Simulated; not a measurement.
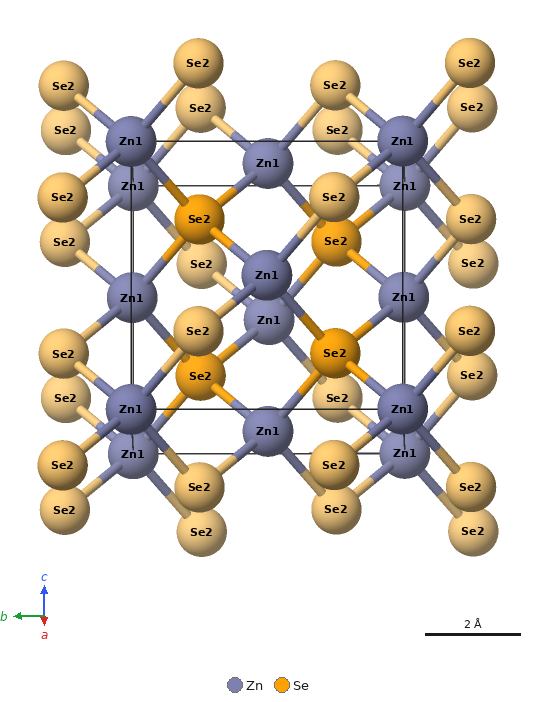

The structure (ball-and-stick view of the cell 4 times as large as that of the calculation, set on its symmetry axes, seen at an oblique angle; neighbours outside the cell are drawn fainter; atoms are numbered from 1 in the order of the input). Near neighbours in the crystal (not all of them lie inside the picture): Zn has 4 Se at 2.49 Å; Se has 4 Zn at 2.49 Å.

## ZnSe: a changed input and its effect

System: ZnSe (2 atoms in the cell).
Method of the first run: DFT PBEsol, scalar-relativistic, plane waves, PAW, no spin polarisation.

The structure derives from an entry of the Crystallography Open Database. Text and figures count atoms from 1; the logs count them from 0 in places.

## Input, the first run
```yaml
crystal:
  lattice:
    - [0.0, 2.872169652, 2.872169652]
    - [2.872169652, 0.0, 2.872169652]
    - [2.872169652, 2.872169652, 0.0]
  atoms:
    - { symbol: Zn, position: [0.0, 0.0, 0.0] }
    - { symbol: Se, position: [0.75, 0.75, 0.75] }
basis:
  ecutwfc: 420
kpoints:
  mp_grid: { grid: [8, 8, 8] }
hamiltonian:
  xc: pbesol
scf:
  occupations: { method: gaussian, width: 0.02 }
output:
  forces: true
  stress: true
  eigenvalues: true
```

Launched with:
```bash
dft run input.yaml --threads 1 --pin off --max-ram 1331MiB --backend cpu --events-out ev --progress --plain --runs-dir out
```

Hardware: 1 thread of an Arm (aarch64) CPU, shared host.

## Output, shortened to warnings, some set-up lines, iterations and results (the first run)
```
Basis set: ecut = 420 eV, 941 PW (Γ), exchange–correlation on 60×60×60 points (8 copies of the dense FFT grid, shifted against one another)
Symmetry: 24 space group operations
k-points: 29 of 512 (time reversal used)
Initial density: superposition of atomic densities (neutral atoms: chi_scale 0, normalization atom), corrected by the library's trained network
[...]
SCF iter   1: F=—  HF=-8706.427405 eV  |F-HF|=—  |Δ(HF+E_count)|=         —  Δρ=3.69e-3  dr2=6.96e-3  ethr=1.77e-3  ⟨swp⟩=6.0  Hψ=2647  notcnv=0
SCF iter   2: F=—  HF=-8706.424915 eV  |F-HF|=—  |Δ(HF+E_count)|=   2.49e-3  Δρ=9.00e-4  dr2=2.21e-4  ethr=2.49e-5  ⟨swp⟩=2.0  Hψ=1127  notcnv=0
SCF iter   3: F=—  HF=-8706.424925 eV  |F-HF|=—  |Δ(HF+E_count)|=   9.45e-6  Δρ=6.99e-4  dr2=1.35e-4  ethr=7.90e-7  ⟨swp⟩=2.0  Hψ=814  notcnv=0
SCF iter   4: F=—  HF=-8706.424922 eV  |F-HF|=—  |Δ(HF+E_count)|=   2.29e-6  Δρ=2.13e-4  dr2=1.59e-5  ethr=4.83e-7  ⟨swp⟩=2.0  Hψ=753  notcnv=0
SCF iter   5: F=—  HF=-8706.424928 eV  |F-HF|=—  |Δ(HF+E_count)|=   5.91e-6  Δρ=4.37e-5  dr2=5.34e-7  ethr=5.67e-8  ⟨swp⟩=2.0  Hψ=762  notcnv=0
SCF iter   6: F=-8706.424929 eV  HF=-8706.424929 eV  |F-HF|=1.08e-8  |Δ(HF+E_count)|=   6.12e-7  Δρ=4.60e-6  dr2=8.01e-9  ethr=3.57e-10  ⟨swp⟩=5.1  Hψ=2313  notcnv=0
SCF 1 converged in 6 iterations: F = -8706.424929 eV  dr2 = 8.01e-9
SCF converged after 6 iterations
Free energy (F): -8706.424929 eV
Harris-Foulkes:  -8706.424929 eV  (|F-HF|=1.08e-8)
Internal energy: -8706.424929 eV  (E = F + TS)
E sigma→0 (E₀):  -8706.424929 eV
Fermi energy:    6.613602 eV
--- Per-component energies (eV) ---
  E_band       = -398.151795
  E_kinetic    = 249.022764
  E_local      = -4455.051677  (includes V_loc(G=0)·N_el)
  E_nonlocal   = 23.183042
  E_hartree    = 2056.974648
  E_xc         = -238.277582
  E_vxc        = -149.666193  (∫ρ·V_xc dr)
  E_paw        = -3659.487555  (= ΣΔE_a)
  E_vpaw       = -179.588326  (= ΣTr[D̂ρ^β])
  E_aug_tail   = -0.000923  (compensation charges beyond the density's cutoff)
  E_ewald      = -2684.593450
  E_core_change = 1.805805  (= ΣΔE_core)
  E_smearing   = -0.000000  (= −TS)
  E_closure    = -0.000000  (closes the sum)
  Σ components = -8706.424929   (vs F -8706.424929, Δ=0.00e0)
--- Forces (eV/Å), atoms counted from 1 ---
  atom   1  Zn    -0.00000000     0.00000000    -0.00000000
  atom   2  Se     0.00000000     0.00000000    -0.00000000
  max |Σ_I F_I| component: 1.67e-16 eV/Å
--- Stress (GPa, compression-positive) ---
       -3.335052      -0.000000      -0.000000
       -0.000000      -3.335052       0.000000
       -0.000000       0.000000      -3.335052
  P = ⅓ Tr σ = -3.3351 GPa (-33.351 kbar)
```

For the second run the input was changed thus:
```diff
+  max_iter: 75
+magnetization:
+  spin_polarized: true
+  initial_magnetization: 40
```

How does the second run compare with the first run?

The energy is the same within 0.01 meV per atom. With spin allowed, the absolute moment of the cell comes to 0.00 μB. The SCF takes 16 iterations against 6. The two runs start from different initial densities, which also moves the count.

## Output, shortened to warnings, some set-up lines, iterations and results (the second run)
```
WARN: the starting moments were not kept: the SCF closed with an absolute magnetisation of 8.9e-7 μB, where they sum to 40 μB in size (2 sites). That is at most 0.1 of that sum. Measured as dr2_m measures the in/out step, that magnetisation stands 9.2e-14 eV from none, at or under the dr2_threshold of 1.0e-7 eV: it is no larger than a step whose dr2_m would equal this threshold. The system may …
Basis set: ecut = 420 eV, 941 PW (Γ), exchange–correlation on 60×60×60 points (8 copies of the dense FFT grid, shifted against one another)
Symmetry: 24 space group operations
k-points: 29 of 512 (time reversal used)
Initial density: superposition of atomic densities (chi_scale 0.1, normalization cell, long waves kept (reshape's long-wave potential 0.00 eV rms))
[...]
SCF iter   1: F=—  HF=-8635.944069 eV  |F-HF|=—  |Δ(HF+E_count)|=         —  Δρ=1.14e0 (↑1.14e0 ↓1.14e0)  dr2=1.13e0  dr2_m=5.66e2  M=2.082 μB ∫|m|=2.116 μB  β_m=0.30  …
SCF iter   2: F=—  HF=-8670.761781 eV  |F-HF|=—  |Δ(HF+E_count)|=    3.48e1  Δρ=8.09e-1 (↑8.09e-1 ↓8.08e-1)  dr2=1.05e-1  dr2_m=2.84e2  M=0.677 μB ∫|m|=0.959 μB  β_m=0.30  …
SCF iter   3: F=—  HF=-8688.693188 eV  |F-HF|=—  |Δ(HF+E_count)|=    1.79e1  Δρ=5.74e-1 (↑5.70e-1 ↓5.74e-1)  dr2=1.20e-1  dr2_m=1.42e2  M=0.137 μB ∫|m|=0.667 μB  β_m=0.30  …
SCF iter   4: F=—  HF=-8697.657914 eV  |F-HF|=—  |Δ(HF+E_count)|=    8.96e0  Δρ=4.04e-1 (↑4.03e-1 ↓4.04e-1)  dr2=4.79e-2  dr2_m=7.07e1  M=0.035 μB ∫|m|=0.501 μB  β_m=0.30  …
SCF iter   5: F=—  HF=-8702.090788 eV  |F-HF|=—  |Δ(HF+E_count)|=    4.43e0  Δρ=2.85e-1 (↑2.85e-1 ↓2.83e-1)  dr2=8.40e-3  dr2_m=3.51e1  M=0.004 μB ∫|m|=0.380 μB  β_m=0.30  …
[... 7 lines ...]
SCF iter  13: F=—  HF=-8706.424929 eV  |F-HF|=—  |Δ(HF+E_count)|=   2.43e-5  Δρ=1.15e-5 (↑9.23e-6 ↓1.15e-5)  dr2=3.63e-9  dr2_m=4.54e-8  M=0.000 μB ∫|m|=0.000 μB  β_m=0.74  …
SCF iter  14: F=—  HF=-8706.424929 eV  |F-HF|=—  |Δ(HF+E_count)|=   6.88e-8  Δρ=1.64e-6 (↑1.45e-6 ↓1.64e-6)  dr2=9.76e-11  dr2_m=9.86e-10  M=0.000 μB ∫|m|=0.000 μB  β_m=0.77  …
SCF iter  15: F=—  HF=-8706.424929 eV  |F-HF|=—  |Δ(HF+E_count)|=   2.10e-9  Δρ=4.49e-7 (↑3.34e-7 ↓4.49e-7)  dr2=6.97e-12  dr2_m=6.34e-11  M=0.000 μB ∫|m|=0.000 μB  β_m=0.89  …
SCF iter  16: F=-8706.424929 eV  HF=-8706.424929 eV  |F-HF|=1.82e-12  |Δ(HF+E_count)|=  1.78e-10  Δρ=4.36e-8 (↑4.36e-8 ↓3.99e-8)  dr2=5.82e-14  dr2_m=7.33e-13  M=0.000 μB …
SCF 1 converged in 16 iterations: F = -8706.424929 eV  dr2 = 5.82e-14
WARN: the starting moments were not kept: the SCF closed with an absolute magnetisation of 8.9e-7 μB, where they sum to 40 μB in size (2 sites). That is at most 0.1 of that sum. Measured as dr2_m measures the in/out step, that magnetisation stands 9.2e-14 eV from none, at or under the dr2_threshold …
SCF converged after 16 iterations
Magnetization: 0.0000 μB (14.0000 up, 14.0000 down)
Absolute magnetization: 0.0000 μB (∫|ρ↑−ρ↓|, with the PAW one-centre terms)
Spin contamination: 0.0000 ħ² per cell (⟨S²⟩ above its minimum at these occupations)
Per-site moments (μB) at R_I (Å): [(-1.1268069350048039e-7, 1.0260409015769183), (6.23410201662426e-8, 1.0260409015769183)]
Free energy (F): -8706.424929 eV
Harris-Foulkes:  -8706.424929 eV  (|F-HF|=1.82e-12)
Internal energy: -8706.424929 eV  (E = F + TS)
E sigma→0 (E₀):  -8706.424929 eV
Fermi energy:    6.613540 eV
--- Per-component energies (eV) ---
  E_band       = -398.153082
  E_kinetic    = 249.022946
  E_local      = -4455.051145  (includes V_loc(G=0)·N_el)
  E_nonlocal   = 23.182434
  E_hartree    = 2056.974216
  E_xc         = -238.277659
  E_vxc        = -149.666288  (∫ρ·V_xc dr)
  E_paw        = -3659.487154  (= ΣΔE_a)
  E_vpaw       = -179.588552  (= ΣTr[D̂ρ^β])
[...]
```

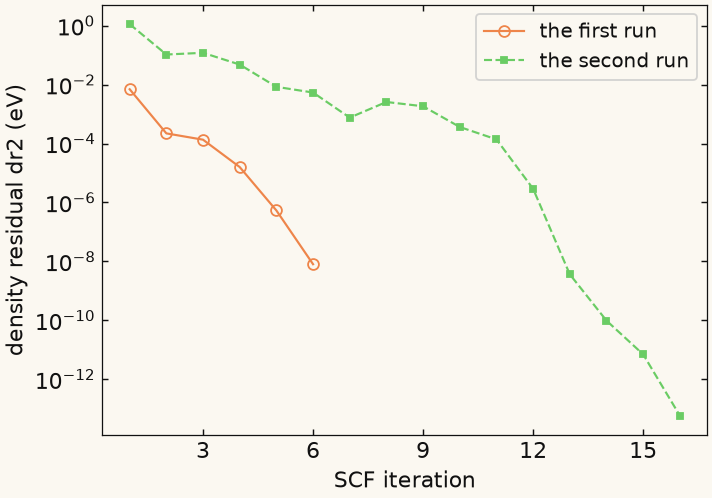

Convergence of the two runs: density residual dr2 against the SCF iteration. The first run takes 6 iterations in all, and the second run takes 16.

## The two runs side by side

| quantity | the first run | the second run |
| --- | --- | --- |
| outcome | converged | converged |
| free energy per atom (eV) | −4353.2125 | −4353.2125 |
| gap on the mesh (eV) | 1.01 | 1.01 |
| pressure (GPa) | −3.34 | −3.33 |
| largest force (eV/Å) | 0.000 | 0.000 |
| SCF iterations | 6 | 16 |
| irreducible k-points | 29 | 29 |
| plane waves at Γ | 941 | 941 |
| net moment of the cell (μB) | – | 0.00 |
| absolute moment of the cell (μB) | – | 0.00 |
| wall time (shared host) | 2.7 s | 19 s |

For the second run: The input was spoiled on purpose: a spin that needn't suit the system (`magnetization`). It hardly changed the energy here: the run converged to that of the sound run within 1 meV per atom. Warnings: starting moments were lost or changed.
